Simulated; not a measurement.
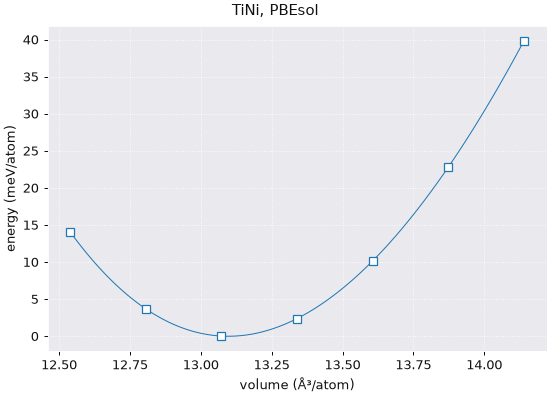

The picture above shows the energy against volume for TiNi, space group Pm-3m (No. 221).

The given structure:
```
Ni Ti
1.0
     2.98807    0.00000    0.00000
     0.00000    2.98807    0.00000
     0.00000    0.00000    2.98807
Ni Ti
1 1
Direct
  0.00000 0.00000 0.00000
  0.50000 0.50000 0.50000
```

How it was computed, with an electronic-structure code: plane-wave DFT, collinear spins; energies at scaled volumes of the given cell, shape and fractions fixed, counted from the fit's minimum, third-order Birch-Murnaghan fit. Level: PBEsol, collinear spin.

k mesh 9×9×9; occupations Fermi–Dirac; smearing width 0.05 eV; potentials built-in PAW earlier set; wave cutoff 920 eV; density cutoff 3680 eV.

### Give the fitted equation-of-state parameters.

A third-order Birch–Murnaghan fit gives V0 = 13.10 Å³/atom, B0 = 176 GPa and B′ = 4.3.

Timing: the PBEsol equation of state behind this (2 atoms in its input) needed 32 s (wall time) on 2 threads of Intel Xeon Platinum 8488C (Sapphire Rapids). The host was shared, and the program was a development build.
